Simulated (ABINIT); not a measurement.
## Run report: CdS, geometry relaxation (part 4 of 4)

The same run, continued: CdS (4 atoms in the cell); Kohn-Sham DFT of a periodic cell, LDA, JTH PAW LDA v2.0, no spin polarisation (ABINIT 10.8.3); cutoff 408.17 eV, 5×5×3 k-mesh, fermi-dirac of 0.05 eV. The structure derives from an entry of the Crystallography Open Database.

Geometry of the input (Å; fractional positions):
```
4.1500  0.0000  0.0000
-2.0750  3.5940  0.0000
0.0000  0.0000  6.7370
Cd 0.6667  0.3333  0.5000
Cd 0.3333  0.6667  0.0000
S  0.6667  0.3333  0.8750
S  0.3333  0.6667  0.3750
```

Output, continued
```
 Cartesian coordinates (xcart) [bohr]
  3.85058926581731E+00  2.22313874919826E+00  6.26245909674403E+00
  1.36971120802303E-16  4.44627749839651E+00 -1.17382154577060E-02
  3.85058926581731E+00  2.22313874919826E+00  1.09915835118107E+01
  1.36971120802303E-16  4.44627749839651E+00  4.71738619960901E+00
 Reduced coordinates (xred)
  6.66666666666667E-01  3.33333333333333E-01  4.99064564367869E-01
  3.33333333333333E-01  6.66666666666667E-01 -9.35435632130832E-04
  6.66666666666667E-01  3.33333333333333E-01  8.75935435632131E-01
  3.33333333333333E-01  6.66666666666667E-01  3.75935435632131E-01
 Cartesian forces (fcart) [Ha/bohr]; max,rms= 5.82138E-04 3.36097E-04 (free atoms)
 -0.00000000000000E+00 -0.00000000000000E+00  5.82137738652819E-04
 -0.00000000000000E+00 -0.00000000000000E+00  5.82137738652819E-04
 -0.00000000000000E+00 -0.00000000000000E+00 -5.82137738652819E-04
 -0.00000000000000E+00 -0.00000000000000E+00 -5.82137738652819E-04
 Gradient of E wrt nuclear positions in reduced coordinates (gred)
  0.00000000000000E+00 -0.00000000000000E+00 -7.30489407037343E-03
  0.00000000000000E+00 -0.00000000000000E+00 -7.30489407037343E-03
  0.00000000000000E+00  0.00000000000000E+00  7.30489407037343E-03
  0.00000000000000E+00  0.00000000000000E+00  7.30489407037343E-03
 Scale of Primitive Cell (acell) [bohr]
  7.70117853163463E+00  7.70117853173842E+00  1.25483946244035E+01
 Real space primitive translations (rprimd) [bohr]
  7.70117853163463E+00  0.00000000000000E+00  0.00000000000000E+00
 -3.85058926581731E+00  6.66941624759477E+00  0.00000000000000E+00
  0.00000000000000E+00  0.00000000000000E+00  1.25483946244035E+01
 Unitary Cell Volume (ucvol) [Bohr^3]=  6.44515227679915E+02
 Angles (23,13,12)= [degrees]
  9.00000000000000E+01  9.00000000000000E+01  1.19999999999554E+02
 Lengths [Bohr]
  7.70117853163463E+00  7.70117853173841E+00  1.25483946244035E+01
 Stress tensor in cartesian coordinates (strten) [Ha/bohr^3]
 -3.24168215199913E-06  0.00000000000000E+00  0.00000000000000E+00
  0.00000000000000E+00 -3.24168232409064E-06  0.00000000000000E+00
  0.00000000000000E+00  0.00000000000000E+00  5.76493107414672E-06
 Total energy (etotal) [Ha]= -1.16181322630338E+02

 Difference of energy with previous step (new-old):
           Absolute (Ha)=-4.89498E-06
           Relative     =-4.21323E-08

--- Iteration: ( 7/50) Internal Cycle: (1/1)
--------------------------------------------------------------------------------

---SELF-CONSISTENT-FIELD CONVERGENCE--------------------------------------------

--- !BeginCycle
iteration_state: {dtset: 1, itime: 7, icycle: 1, }
solver: {iscf: 17, nstep: 80, nline: 4, wfoptalg: 10, }
tolerances: {tolvrs: 1.00E-12, }
...

     iter   Etot(hartree)      deltaE(h)  residm     nres2
 ETOT  1  -116.18139080308    -1.162E+02 5.465E-07 1.294E-02
 ETOT  2  -116.18133250785     5.830E-05 3.832E-08 1.025E-03
 ETOT  3  -116.18132914545     3.362E-06 8.715E-08 5.724E-05
 ETOT  4  -116.18132907255     7.290E-08 1.107E-08 8.400E-06
 ETOT  5  -116.18132905755     1.500E-08 1.077E-09 8.563E-07
 ETOT  6  -116.18132906032    -2.772E-09 4.606E-10 1.277E-07
 ETOT  7  -116.18132906103    -7.105E-10 1.378E-10 2.558E-08
 ETOT  8  -116.18132906137    -3.366E-10 4.668E-11 7.445E-09
 ETOT  9  -116.18132906146    -8.667E-11 3.322E-11 3.943E-10
 ETOT 10  -116.18132906149    -3.655E-11 9.934E-12 5.474E-10
 ETOT 11  -116.18132906151    -1.481E-11 8.840E-12 3.407E-10
 ETOT 12  -116.18132906151    -5.670E-12 3.162E-12 3.742E-10
 ETOT 13  -116.18132906152    -4.121E-12 2.875E-12 5.503E-10
 ETOT 14  -116.18132906152     5.826E-13 1.150E-12 1.981E-10
 ETOT 15  -116.18132906152    -1.563E-13 9.303E-13 1.127E-10
 ETOT 16  -116.18132906152     4.547E-13 3.467E-13 6.086E-11
 ETOT 17  -116.18132906152    -5.400E-13 3.248E-13 5.721E-11
 ETOT 18  -116.18132906152     9.379E-13 1.132E-13 2.177E-11
 ETOT 19  -116.18132906151     9.805E-13 1.112E-13 1.262E-12
 ETOT 20  -116.18132906152    -8.953E-13 3.900E-14 5.545E-13

 At SCF step   20       nres2   =  5.54E-13 < tolvrs=  1.00E-12 =>converged.

 Cartesian components of stress tensor (hartree/bohr^3)
  sigma(1 1)= -3.77431177E-08  sigma(3 2)=  0.00000000E+00
  sigma(2 2)= -3.77432899E-08  sigma(3 1)=  0.00000000E+00
  sigma(3 3)=  2.97866102E-08  sigma(2 1)=  0.00000000E+00

--- !ResultsGS
iteration_state: {dtset: 1, itime: 7, icycle: 1, }
comment   : Summary of ground state results
lattice_vectors:
- [  7.7022331,   0.0000000,   0.0000000, ]
- [ -3.8511166,   6.6703296,   0.0000000, ]
- [  0.0000000,   0.0000000,  12.5457506, ]
lattice_lengths: [   7.70223,    7.70223,   12.54575, ]
lattice_angles: [ 90.000,  90.000, 120.000, ] # degrees, (23, 13, 12)
lattice_volume:   6.4455592E+02
convergence: {deltae: -8.953E-13, res2:  5.545E-13, residm:  3.900E-14, diffor: null, }
etotal    :  -1.16181329E+02
entropy   :   0.00000000E+00
fermie    :   1.61069944E-01
cartesian_stress_tensor: # hartree/bohr^3
- [ -3.77431177E-08,   0.00000000E+00,   0.00000000E+00, ]
- [  0.00000000E+00,  -3.77432899E-08,   0.00000000E+00, ]
- [  0.00000000E+00,   0.00000000E+00,   2.97866102E-08, ]
pressure_GPa:   4.4818E-04
xred      :
- [  6.6667E-01,   3.3333E-01,   4.9946E-01, Cd]
- [  3.3333E-01,   6.6667E-01,  -5.3641E-04, Cd]
- [  6.6667E-01,   3.3333E-01,   8.7554E-01,  S]
- [  3.3333E-01,   6.6667E-01,   3.7554E-01,  S]
cartesian_forces: # hartree/bohr
- [ -0.00000000E+00,  -0.00000000E+00,  -1.08798009E-05, ]
- [ -0.00000000E+00,  -0.00000000E+00,  -1.08798009E-05, ]
- [ -2.79674238E-28,  -1.61469997E-28,   1.08798009E-05, ]
- [  2.79674238E-28,   1.61469997E-28,   1.08798009E-05, ]
force_length_stats: {min:   1.08798009E-05, max:   1.08798009E-05, mean:   1.08798009E-05, }
...

 Integrated electronic density in atomic spheres:
 ------------------------------------------------
 Atom  Sphere_radius  Integrated_density
    1        2.50234         10.52760116
    2        2.50234         10.52760116
    3        1.90380          3.56104066
    4        1.90380          3.56104066

---OUTPUT-----------------------------------------------------------------------

 Cartesian coordinates (xcart) [bohr]
  3.85111656179449E+00  2.22344318367263E+00  6.26614563015339E+00
  1.37010148544613E-16  4.44688636734525E+00 -6.72967038260431E-03
  3.85111656179449E+00  2.22344318367263E+00  1.09842614463206E+01
  1.37010148544613E-16  4.44688636734525E+00  4.71138614578460E+00
 Reduced coordinates (xred)
  6.66666666666667E-01  3.33333333333333E-01  4.99463589657041E-01
  3.33333333333333E-01  6.66666666666667E-01 -5.36410342959415E-04
  6.66666666666667E-01  3.33333333333333E-01  8.75536410342959E-01
  3.33333333333333E-01  6.66666666666667E-01  3.75536410342959E-01
 Cartesian forces (fcart) [Ha/bohr]; max,rms= 1.08798E-05 6.28146E-06 (free atoms)
 -0.00000000000000E+00 -0.00000000000000E+00 -1.08798008648053E-05
 -0.00000000000000E+00 -0.00000000000000E+00 -1.08798008648053E-05
 -2.79674237842306E-28 -1.61469996500757E-28  1.08798008648053E-05
  2.79674237842306E-28  1.61469996500757E-28  1.08798008648053E-05
 Gradient of E wrt nuclear positions in reduced coordinates (gred)
  0.00000000000000E+00  0.00000000000000E+00  1.36495268239175E-04
  0.00000000000000E+00  0.00000000000000E+00  1.36495268239175E-04
  2.15411617852351E-27 -2.72432410567783E-43 -1.36495268239175E-04
 -2.15411617852351E-27  2.72432410567783E-43 -1.36495268239175E-04
 Scale of Primitive Cell (acell) [bohr]
  7.70223312358898E+00  7.70223312369278E+00  1.25457506010720E+01
 Real space primitive translations (rprimd) [bohr]
  7.70223312358898E+00  0.00000000000000E+00  0.00000000000000E+00
 -3.85111656179449E+00  6.67032955101788E+00  0.00000000000000E+00
  0.00000000000000E+00  0.00000000000000E+00  1.25457506010720E+01
 Unitary Cell Volume (ucvol) [Bohr^3]=  6.44555917864238E+02
 Angles (23,13,12)= [degrees]
  9.00000000000000E+01  9.00000000000000E+01  1.19999999999554E+02
 Lengths [Bohr]
  7.70223312358898E+00  7.70223312369278E+00  1.25457506010720E+01
 Stress tensor in cartesian coordinates (strten) [Ha/bohr^3]
 -3.77431177041310E-08  0.00000000000000E+00  0.00000000000000E+00
  0.00000000000000E+00 -3.77432898884464E-08  0.00000000000000E+00
  0.00000000000000E+00  0.00000000000000E+00  2.97866101922617E-08
 Total energy (etotal) [Ha]= -1.16181329061515E+02

 Difference of energy with previous step (new-old):
           Absolute (Ha)=-6.43118E-06
           Relative     =-5.53547E-08

 At Broyd/MD step   7, gradients are converged :
  max grad (force/stress) = 1.0880E-05 < tolmxf= 2.0000E-05 ha/bohr (free atoms)

================================================================================

 ----iterations are completed or convergence reached----

 Mean square residual over all n,k,spin=   17.159E-16; max=  39.000E-15
 reduced coordinates (array xred) for    4 atoms
       0.666666666667      0.333333333333      0.499463589657
       0.333333333333      0.666666666667     -0.000536410343
       0.666666666667      0.333333333333      0.875536410343
       0.333333333333      0.666666666667      0.375536410343
 rms dE/dt=  9.1847E-05; max dE/dt=  5.4784E-05; dE/dt below (all hartree)
    1       0.000000000000      0.000000000000      0.000054783869
    2       0.000000000000      0.000000000000      0.000054783869
    3       0.000000000000      0.000000000000     -0.000218206668
    4      -0.000000000000      0.000000000000     -0.000218206668

 cartesian coordinates (angstrom) at end:
    1      2.03792311965021     1.17659546173895     3.31590146542704
    2      0.00000000000000     2.35319092347790    -0.00356118820095
    3      2.03792311965021     1.17659546173895     5.81262083204993
    4      0.00000000000000     2.35319092347790     2.49315817842194

 cartesian forces (hartree/bohr) at end:
    1     -0.00000000000000    -0.00000000000000    -0.00001087980086
    2     -0.00000000000000    -0.00000000000000    -0.00001087980086
    3     -0.00000000000000    -0.00000000000000     0.00001087980086
    4      0.00000000000000     0.00000000000000     0.00001087980086
 frms,max,avg= 6.2814560E-06 1.0879801E-05   0.000E+00  0.000E+00  6.513E-06 h/b

 cartesian forces (eV/Angstrom) at end:
    1     -0.00000000000000    -0.00000000000000    -0.00055946185458
    2     -0.00000000000000    -0.00000000000000    -0.00055946185458
    3     -0.00000000000000    -0.00000000000000     0.00055946185458
    4      0.00000000000000     0.00000000000000     0.00055946185458
 frms,max,avg= 3.2300545E-04 5.5946185E-04   0.000E+00  0.000E+00  3.349E-04 e/A
 length scales=  7.702233123589  7.702233123693 12.545750601072 bohr
              =  4.075846239300  4.075846239355  6.638925307256 angstroms
 Fermi (or HOMO) energy (hartree) =   0.16107   Average Vxc (hartree)=  -0.34914
 Eigenvalues (hartree) for nkpt=  10  k points:
 kpt#   1, nband= 22, wtk=  0.01333, kpt=  0.0000  0.0000  0.0000 (reduced coord)
  -0.32239   -0.30416   -0.14845   -0.14803   -0.14803   -0.14457   -0.14457   -0.13079
  -0.13079   -0.12692   -0.12692   -0.11321   -0.03309    0.11114    0.11114    0.13971
   0.14199    0.14199    0.17857    0.23705    0.37255    0.37255
      occupation numbers for kpt#   1
   2.00000    2.00000    2.00000    2.00000    2.00000    2.00000    2.00000    2.00000
   2.00000    2.00000    2.00000    2.00000    2.00000    2.00000    2.00000    1.99998
   1.99994    1.99994    0.00015    0.00000    0.00000    0.00000
 prteigrs : prtvol=0 or 1, do not print more k-points.

--- !EnergyTerms
iteration_state     : {dtset: 1, itime: 7, icycle: 1, }
comment             : Components of total free energy in Hartree
kinetic             :  3.45545791078912E+01
hartree             :  2.79581329653258E+01
xc                  : -1.37245031108019E+01
Ewald energy        : -8.63312522516886E+01
psp_core            :  3.08820115196823E+00
local_psp           : -8.80006416225081E+01
PAW spherical_terms :  6.27415459726911E+00
internal            : -1.16181329162544E+02
'-kT*entropy'       : -7.92938997506137E-08
total_energy        : -1.16181329241838E+02
total_energy_eV     : -3.16145502457115E+03
...

--- !EnergyTermsDC
iteration_state     : {dtset: 1, itime: 7, icycle: 1, }
comment             : '"Double-counting" decomposition of free energy'
band_energy         : -3.16191945040432E+00
Ewald energy        : -8.63312522516886E+01
psp_core            :  3.08820115196823E+00
xc_dc               : -2.63195675448617E+01
PAW spherical_terms : -3.45679088723511E+00
internal            : -1.16181328982222E+02
'-kT*entropy'       : -7.92938997506137E-08
total_energy_dc     : -1.16181329061515E+02
total_energy_dc_eV  : -3.16145501966431E+03
...

--- !EnergyTermsWithPAWCore
iteration_state     : {dtset: 1, itime: 7, icycle: 1, }
comment             : 'Components of total free energy, including PAW core contributions'
Total energy        : -1.19754224154502E+04
Total energy DC     : -1.19754224152699E+04
Total energy (eV)   : -3.25867844805595E+05
Total energy DC (eV): -3.25867844800688E+05
...

 rms coord change=  3.0970E-04   atom, delta coord (reduced):
     1        0.000000000000      0.000000000000     -0.000536410343
     2        0.000000000000      0.000000000000     -0.000536410343
     3        0.000000000000      0.000000000000      0.000536410343
     4        0.000000000000      0.000000000000      0.000536410343

 Cartesian components of stress tensor (hartree/bohr^3)
  sigma(1 1)= -3.77431177E-08  sigma(3 2)=  0.00000000E+00
  sigma(2 2)= -3.77432899E-08  sigma(3 1)=  0.00000000E+00
  sigma(3 3)=  2.97866102E-08  sigma(2 1)=  0.00000000E+00

-Cartesian components of stress tensor (GPa)         [Pressure=  4.4818E-04 GPa]
- sigma(1 1)= -1.11044086E-03  sigma(3 2)=  0.00000000E+00
- sigma(2 2)= -1.11044593E-03  sigma(3 1)=  0.00000000E+00
- sigma(3 3)=  8.76352328E-04  sigma(2 1)=  0.00000000E+00

== END DATASET(S) ==============================================================
================================================================================

 -outvars: echo values of variables after computation  --------
            acell      7.7022331236E+00  7.7022331237E+00  1.2545750601E+01 Bohr
           etotal     -1.1618132906E+02
            fcart     -0.0000000000E+00 -0.0000000000E+00 -1.0879800865E-05
                      -0.0000000000E+00 -0.0000000000E+00 -1.0879800865E-05
                      -2.7967423784E-28 -1.6146999650E-28  1.0879800865E-05
                       2.7967423784E-28  1.6146999650E-28  1.0879800865E-05
            rprim      1.0000000000E+00  0.0000000000E+00  0.0000000000E+00
                      -4.9999999999E-01  8.6602540379E-01  0.0000000000E+00
                       0.0000000000E+00  0.0000000000E+00  1.0000000000E+00
           strten     -3.7743117704E-08 -3.7743289888E-08  2.9786610192E-08
                       0.0000000000E+00  0.0000000000E+00  0.0000000000E+00
           xangst      2.0379231197E+00  1.1765954617E+00  3.3159014654E+00
                       7.2502648223E-17  2.3531909235E+00 -3.5611882009E-03
                       2.0379231197E+00  1.1765954617E+00  5.8126208320E+00
                       7.2502648223E-17  2.3531909235E+00  2.4931581784E+00
             xred      6.6666666667E-01  3.3333333333E-01  4.9946358966E-01
                       3.3333333333E-01  6.6666666667E-01 -5.3641034296E-04
                       6.6666666667E-01  3.3333333333E-01  8.7553641034E-01
                       3.3333333333E-01  6.6666666667E-01  3.7553641034E-01
 Calculation completed.
```

Trajectory as extended XYZ (Å, eV, eV/Å), 7 frames, from step=0 to step=6
```
4
Lattice="4.1500 0.0000 0.0000 -2.0750 3.5940 0.0000 0.0000 0.0000 6.7370" Properties=species:S:1:pos:R:3:forces:R:3 step=0 energy=-3161.40396
Cd    2.0750    1.1980    3.3685    0.0000   0.0000  -0.0582
Cd    0.0000    2.3960    0.0000    0.0000   0.0000  -0.0582
S     2.0750    1.1980    5.8949    0.0000   0.0000   0.0582
S     0.0000    2.3960    2.5264    0.0000   0.0000   0.0582
4
Lattice="4.1362 0.0000 0.0000 -2.0681 3.5821 0.0000 0.0000 0.0000 6.7185" Properties=species:S:1:pos:R:3:forces:R:3 step=1 energy=-3161.42081
Cd    2.0681    1.1940    3.3586    0.0000   0.0000  -0.0504
Cd    0.0000    2.3880   -0.0006    0.0000   0.0000  -0.0504
S     2.0681    1.1940    5.8792    0.0000   0.0000   0.0504
S     0.0000    2.3880    2.5200    0.0000   0.0000   0.0504
4
Lattice="4.0700 0.0000 0.0000 -2.0350 3.5247 0.0000 0.0000 0.0000 6.6350" Properties=species:S:1:pos:R:3:forces:R:3 step=2 energy=-3161.45413
Cd    2.0350    1.1749    3.3091    0.0000   0.0000   0.0571
Cd    0.0000    2.3498   -0.0084    0.0000   0.0000   0.0571
S     2.0350    1.1749    5.8141    0.0000   0.0000  -0.0571
S     0.0000    2.3498    2.4966    0.0000   0.0000  -0.0571
4
Lattice="4.0740 0.0000 0.0000 -2.0370 3.5282 0.0000 0.0000 0.0000 6.6286" Properties=species:S:1:pos:R:3:forces:R:3 step=3 energy=-3161.45222
Cd    2.0370    1.1761    3.3208    0.0000   0.0000  -0.1228
Cd    0.0000    2.3521    0.0065    0.0000   0.0000  -0.1228
S     2.0370    1.1761    5.7935    0.0000   0.0000   0.1228
S     0.0000    2.3521    2.4792    0.0000   0.0000   0.1228
4
Lattice="4.0751 0.0000 0.0000 -2.0375 3.5291 0.0000 0.0000 0.0000 6.6407" Properties=species:S:1:pos:R:3:forces:R:3 step=4 energy=-3161.45471
Cd    2.0375    1.1764    3.3133    0.0000   0.0000   0.0396
Cd    0.0000    2.3527   -0.0071    0.0000   0.0000   0.0396
S     2.0375    1.1764    5.8177    0.0000   0.0000  -0.0396
S     0.0000    2.3527    2.4973    0.0000   0.0000  -0.0396
4
Lattice="4.0753 0.0000 0.0000 -2.0376 3.5293 0.0000 0.0000 0.0000 6.6403" Properties=species:S:1:pos:R:3:forces:R:3 step=5 energy=-3161.45485
Cd    2.0376    1.1764    3.3140    0.0000   0.0000   0.0299
Cd    0.0000    2.3529   -0.0062    0.0000   0.0000   0.0299
S     2.0376    1.1764    5.8165    0.0000   0.0000  -0.0299
S     0.0000    2.3529    2.4963    0.0000   0.0000  -0.0299
4
Lattice="4.0758 0.0000 0.0000 -2.0379 3.5298 0.0000 0.0000 0.0000 6.6389" Properties=species:S:1:pos:R:3:forces:R:3 step=6 energy=-3161.45502
Cd    2.0379    1.1766    3.3159    0.0000   0.0000  -0.0006
Cd    0.0000    2.3532   -0.0036    0.0000   0.0000  -0.0006
S     2.0379    1.1766    5.8126    0.0000   0.0000   0.0006
S     0.0000    2.3532    2.4932    0.0000   0.0000   0.0006
```

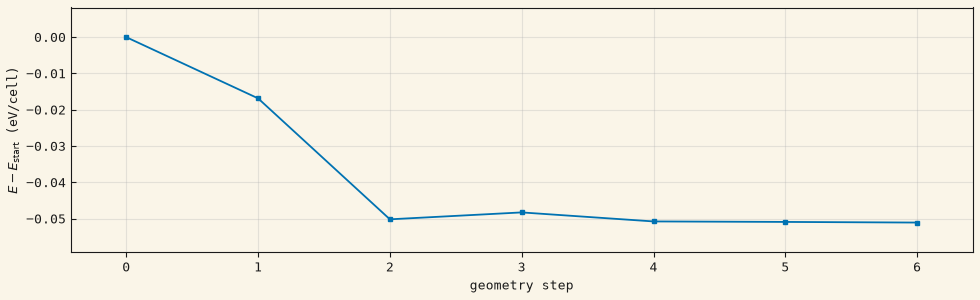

Progress of the relaxation, step by step (steps are counted from 0).

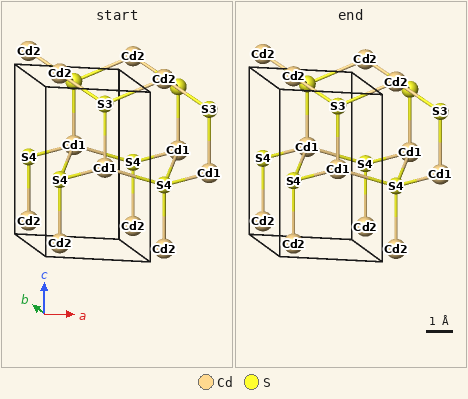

Before (left) and after (right) the relaxation, at one scale (ball-and-stick view of the cell of the calculation, repeated 2 × 2 × 1, seen slightly off an axis). The atoms keep their places relative to the cell (all moves are under 0.005 Å). Cell: a = b 4.150 → 4.076 Å (−1.8 %), c 6.737 → 6.639 Å (−1.5 %). Volume −4.9 %. Among the contacts that change: Cd1–S4 2.540 → 2.493 Å, Cd1–S3 2.526 → 2.497 Å. The space group stays P6_3mc (No. 186). After 6 geometry steps the energy has fallen by 51.1 meV per cell of the calculation. The largest force component goes from 0.058 to 0.00056 eV/Å. (Atoms are counted from 1 in the order of the input.)

Time and hardware: the LDA cell relaxation behind this (4 atoms in its input) took 2.4 min (wall time) on one thread of Intel Xeon 6975P-C (Granite Rapids). Launch command: `abinit run.abi > log 2>&1`. The host was shared, so the time is rough.
